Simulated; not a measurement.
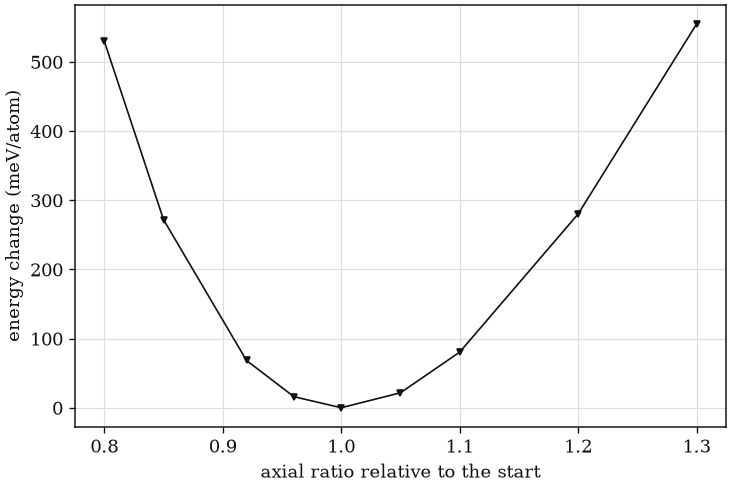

The picture above shows the energy change against relative axial ratio.

Calculation: deformation of a crystal at fixed volume, lengths along the axis scaled against those across it, fractional coordinates fixed, by plane-wave density functional theory with PAW datasets, free energies less that of the undisturbed cell, pressure positive in compression; scalar-relativistic. Level: r2SCAN, no spin polarisation.

### For which of these solids was it computed?
A. GaN, P6_3mc (No. 186), 11.4 Å³/atom, path axial
B. W, Im-3m (No. 229), 16.3 Å³/atom, path tetragonal
C. P, Pmna (No. 53), 132.5 Å³/atom, path axial
D. SnO₂, R-3m (No. 166), 13.0 Å³/atom, path axial

A, GaN: energy change from 0 meV/atom to 555 meV/atom. The others give: P, energy change from 0 meV/atom to 334 meV/atom; SnO₂, energy change from 0 meV/atom to 128 meV/atom; W, energy change from 0 meV/atom to 1109 meV/atom.

For GaN, limits of the calculation: gap closes along the scan on a mesh chosen for the insulator; the atomic fractions, and in a volume scan the shape, are frozen while scaling, which makes layered, chain and framework solids too stiff.

For P, limits of the calculation: gap closes along the scan on a mesh chosen for the insulator; reference crystal is not relaxed; the atomic fractions, and in a volume scan the shape, are frozen while scaling, which makes layered, chain and framework solids too stiff.

For SnO₂, limits of the calculation: the atomic fractions, and in a volume scan the shape, are frozen while scaling, which makes layered, chain and framework solids too stiff.

For W, limits of the calculation: reference crystal is not relaxed.

Run times: 37 of the runs behind this (r2SCAN single point) needed 10 to 44 s of wall time each (median 26 s), on one thread of Arm Neoverse V1 or Arm Neoverse V2. Launch command: `dft run input.yaml --threads 1 --pin off --max-ram 2560MiB --backend cpu --events-out ev --progress --plain --runs-dir out`. The hosts were shared, so the times are rough. The program was a development build.
